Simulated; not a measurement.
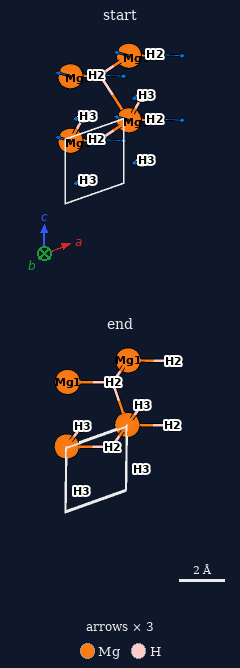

The structure of crystalline MgH₂ (set up in P1) before (top) and after (bottom) a relaxation, at one scale. The blue arrows give the displacements (the part carried along by the change of the cell is left out), 3 times their true length.

Style: ball-and-stick. Shown: the cell of the calculation, reduced to other axes, repeated 2 × 1 × 2 with one cell outlined, along the b axis. Lengths and directions refer to the drawn axes.

Case: all atoms moved at random, sigma 0.25 Å for each component, cell strained at random, sigma 0.03; relaxed back.

Theory: DFT PBE+D3(BJ), scalar-relativistic, plane waves, PAW.

Input
```yaml
crystal:
  lattice:
    - [0.0542643289, 2.3035007885, 2.3325825436]
    - [2.4004099373, -0.0152096466, 2.4020565191]
    - [2.3031836371, 2.2757484638, 0.0820166536]
  atoms:
    - { symbol: Mg, position: [0.0905887666, -0.0525470167, 0.0108763141] }
    - { symbol: H, position: [0.5944168409, 0.8062127791, 0.733367703] }
    - { symbol: H, position: [0.3149943925, 0.2463342375, 0.2557559829] }
basis:
  ecutwfc: 420
kpoints:
  mp_grid: { grid: [12, 12, 12] }
hamiltonian:
  xc: pbe
  dispersion: d3bj
scf:
  occupations: { method: gaussian, width: 0.15 }
output:
  forces: true
  stress: true
  eigenvalues: true
relax:
  adjacent_minimum: "off"
  f_tol: 0.01
  max_steps: 80
  cell: { stress_tol: 0.1 }
```

Command:
```bash
dft run input.yaml --threads 1 --pin off --max-ram 2560MiB --backend cpu --events-out ev --progress --plain --runs-dir out
```

Describe what moved and what it gained.

Answer. Over 7 accepted moves (9 points after the start) the energy falls by 587 meV per atom. The largest force component goes from 4.7 to 0.00013 eV/Å. The pressure goes from 19.90 to 0.00 GPa. At 2 points the geometry stayed and the basis and grid were re-selected for the new cell (energy shift of 0.3 meV per atom at most each time). The largest move relative to the cell is that of H2, 0.47 Å along [3 −2 −1]. Largest moves by element: H 0.47 Å, Mg 0.27 Å. The volume changes by +3.4 %, with a 3.182 → 3.309 Å (+4.0 %), b 3.239 → 3.310 Å (+2.2 %), c 3.262 → 3.311 Å (+1.5 %), α 63.0° → 60.0°, β 61.6° → 60.0°, γ 61.4° → 60.0°. Among the contacts that change: Mg1–H2 1.359 → 2.027 Å, Mg1–H2 (another image) 2.542 → 2.028 Å, Mg1–H2 (another image) 2.433 → 2.028 Å, Mg1–H3 1.924 → 2.028 Å. New near contacts form: Mg1–H2 (2.54 → 2.03 Å). Bond angles that change, for instance: H2–Mg1–H2 141.7° → 109.4°, Mg1–H2–Mg1 141.7° → 109.4°, H2–Mg1–H3 156.7° → 180.0°. The space group (tolerance 0.01 Å) goes from P1 (No. 1) to Fm-3m (No. 225).

Timing: the PBE+D3(BJ) cell relaxation behind this (3 atoms in its input) took 4.2 min of wall time on one thread of Arm Neoverse V1, with a peak memory of 0.59 GiB. The host was shared, and the program was a development build.
